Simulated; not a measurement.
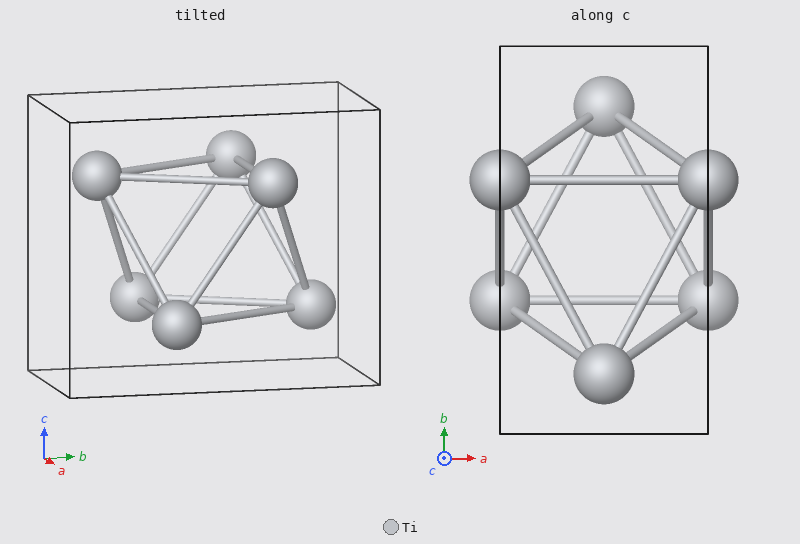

Ball-and-stick drawing of the structure, looking slightly off an axis and along the c axis. Thin lines show the conventional unit cell, with boundary atoms drawn in all their periodic places.

The lattice constants are a = 2.84 Å, b = 5.29 Å, c = 4.62 Å, α = 90.00°, β = 90.00°, γ = 90.00°.

Q: How many atoms make up the cell?

A: 4 (titanium), counting shared atoms by their share.

Q: Give the crystal system and centring.

A: Base-centred orthorhombic.

Q: Which space group does it belong to?

A: Cmcm (No. 63), with Ti on 4c.

Q: Does the bonding give isolated units, chains, sheets or a framework?

A: The bonds build a three-dimensional framework.

Provenance: a structure based on an entry of the Crystallography Open Database. It was relaxed with the program, DFT PBE, scalar-relativistic, plane waves, PAW under a constraint or pressure on the cell, so some stress remains.

Run time: the PBE cell relaxation behind this (8 atoms in its input) took 24 s of wall time on 8 threads of Intel Xeon Platinum 8488C (Sapphire Rapids), with a peak memory of 1.1 GiB. The host was shared with other jobs. The program was a development build.
